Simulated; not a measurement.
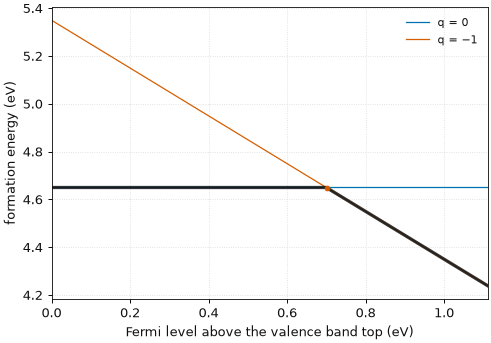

Formation energy of each charge state against the Fermi level for Hg on In in In₂O₃. The thick line follows the lowest charge state; the axis spans the host's computed gap.

The stable charge changes at 0.70 eV (0/−1) above the valence band top. Of the charges run, the lowest is 0 at the valence band top, 0 at mid-gap and −1 at the conduction band bottom, 1.11 eV higher. With the Fermi level at mid-gap the formation energy is 4.7 eV against the elements' standard states.

Method: plane-wave DFT with PAW datasets, no spin-orbit coupling: charge states of a defect in a supercell, each relaxed, energies with the Fermi level at the host's valence band top, point-charge and alignment terms added, levels over that top; states with a carrier in a band of the host get no energy and no level, and a charge is named only where none of them lies lower; host gap over the whole zone. Level: PBEsol.

- host atoms in supercell: 40
- wave cutoff: 420 eV
- k mesh: 2×2×2
- k shift: (0.5, 0.5, 0.5) (mesh steps)
- xc grid: 2
- gaussian smearing: 0.02 eV
- start displacement: 0 Å
- electrons started on: no chosen atoms
- host gap: 1.111 eV

Cell as given: a = 5.797 Å, b = 5.797 Å, c = 5.797 Å, α = 56.77°, β = 56.77°, γ = 56.77°; 10 atoms.

Note: no random start, atoms held to the supercell's symmetry; potential alignment in doubt; small supercell.

Wall-clock times with 40 atoms in the input: PBEsol single point, 3.5 s; PBEsol relaxation (2 runs), 35 to 76 s each. They ran on 8 threads of Arm Neoverse V2. Launch command: `dft run input.yaml --threads 8 --pin off --max-ram 16384MiB --backend cpu --events-out ev --progress --plain --runs-dir out`. The times give a sense of scale, and aren't a controlled comparison. The machines were shared with other jobs. The program was a development build.
